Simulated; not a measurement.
Consider NiH.

The calculation's input:

```
crystal:
  lattice:
    - [0.0, 1.8609933599, 1.8609933599]
    - [1.8609933599, 0.0, 1.8609933599]
    - [1.8609933599, 1.8609933599, 0.0]
  atoms:
    - { symbol: Ni, position: [0.0, 0.0, 0.0] }
    - { symbol: H, position: [0.5, 0.5, 0.5] }
basis:
  ecutwfc: 420
kpoints:
  mp_grid: { grid: [20, 20, 20] }
hamiltonian:
  xc: pbe
  dispersion: d3bj
scf:
  occupations: { method: gaussian, width: 0.1 }
output:
  forces: true
  stress: true
  eigenvalues: true
  write_density: true
  write_potential: true
  elf: true
  volumetric_format: npy
relax:
  adjacent_minimum: "off"
  f_tol: 0.005
  max_steps: 50
  cell: { stress_tol: 0.05 }
```

Command:

```sh
dft run input.yaml --threads 1 --pin off --max-ram 2560MiB --backend cpu --events-out ev --progress --plain --runs-dir out
```

Below, planes, directions and counts refer to the conventional cell (a = 3.68 Å, b = 3.68 Å, c = 3.68 Å, α = 90.00°, β = 90.00°, γ = 90.00°).

The fields are those of the relaxed geometry.

Space group Fm-3m; a cell that goes back to a database of computed crystals (as listed there, or changed since), not necessarily the ambient phase; computed without spin polarisation.

All numbers below come from DFT PBE+D3(BJ), scalar-relativistic, plane waves, PAW.

**What can the converged valence pseudo-density and electron localisation function tell about the bonding?**

Ni–H (1.84 Å): ρ is about 0.58 e/Å³ halfway; the ELF climbs to about 0.95 towards the hydrogen.

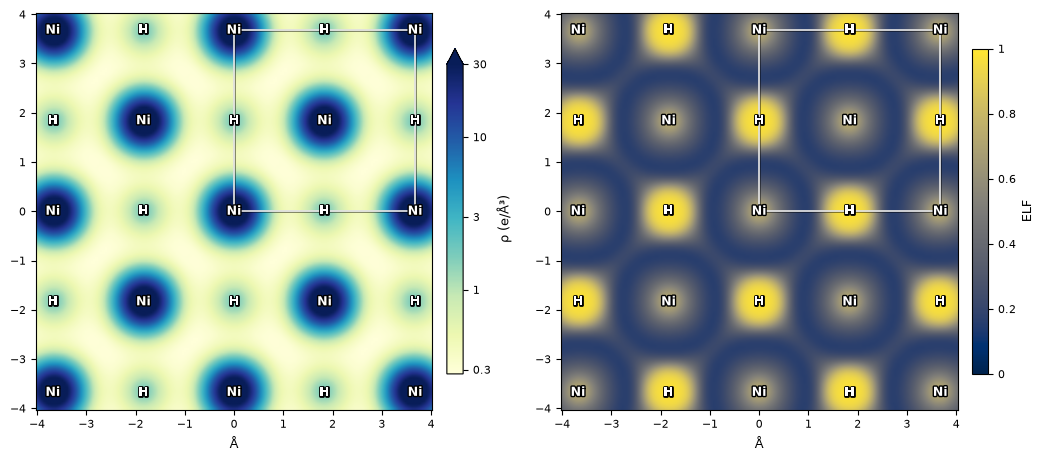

Computed valence pseudo-density and electron localisation function on the (010) plane of the conventional cell, in this order. 

Timing: a run of the PBE+D3(BJ) cell relaxation behind this (2 atoms in its input) took 15 s (wall time) on one thread of Intel Xeon Platinum 8488C (Sapphire Rapids), with a peak memory of 0.47 GiB. The host was shared, and the program was a development build.
